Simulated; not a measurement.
Consider TiAu.

Space group Pm-3m.

Input file:

```
crystal:
  lattice:
    - [3.254, 0.0, 0.0]
    - [0.0, 3.254, 0.0]
    - [0.0, 0.0, 3.254]
  atoms:
    - { symbol: Ti, position: [0.5, 0.5, 0.5] }
    - { symbol: Au, position: [0.0, 0.0, 0.0] }
basis:
  ecutwfc: 500
  fft_grid_basis: typed
kpoints:
  mp_grid: { grid: [10, 10, 10] }
hamiltonian:
  xc: pbe
scf:
  occupations: { method: gaussian, width: 0.05 }
output:
  forces: true
  stress: true
  eigenvalues: true
  bader: true
  write_density: true
  volumetric_format: npy
  elf: true
```

Launched as:

```sh
dft run input.yaml --threads 1 --pin off --max-ram 2560MiB --backend cpu --events-out ev --progress --plain --runs-dir out
```

The picture shows the conventional cell (a = 3.25 Å, b = 3.25 Å, c = 3.25 Å, α = 90.00°, β = 90.00°, γ = 90.00°).

These are results of an electronic-structure code, DFT PBE, scalar-relativistic, plane waves, PAW, not measurements.

> How does the converged density differ from a superposition of free atoms?

Au–Ti (2.82 Å): Δρ is +0.04 e/Å³ at the midpoint. Ti–Ti (3.25 Å): Δρ is +0.006 e/Å³ at the midpoint. Au–Au (3.25 Å): Δρ is +0.03 e/Å³ at the midpoint. Over the whole cell, outside the masked cores, the largest gain, 0.04 e/Å³, lies 1.4 Å from a gold nucleus and 1.5 Å from a titanium one, and the largest loss lies at the edge of the masked core of Au. In all about 0.25 e an atom is rearranged against the free atoms. Bader charges: Ti +1.37 and Au −1.37 e. Among metals such charges hang on how the charge between the atoms is shared out.

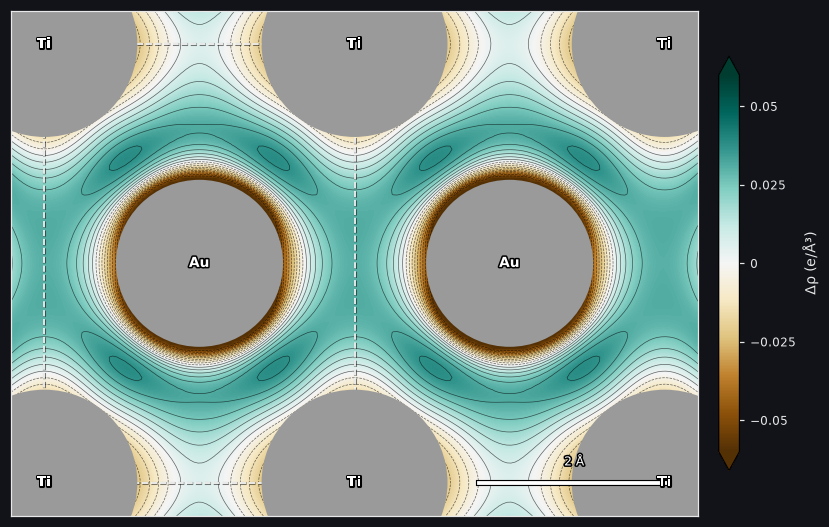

Computed deformation density: a map on the (101) plane of the conventional cell, with grey discs over the atomic cores.

Cores are masked to 1.0 Å (Ti) and 0.9 Å (Au).

Core electrons are frozen (PAW), so the fields are smoothed inside the atomic spheres.

Run time: 7.5 s on 1 thread of Intel(R) Xeon(R) 6975P-C (Granite Rapids), with other jobs on the host, peak memory 0.4 GiB.
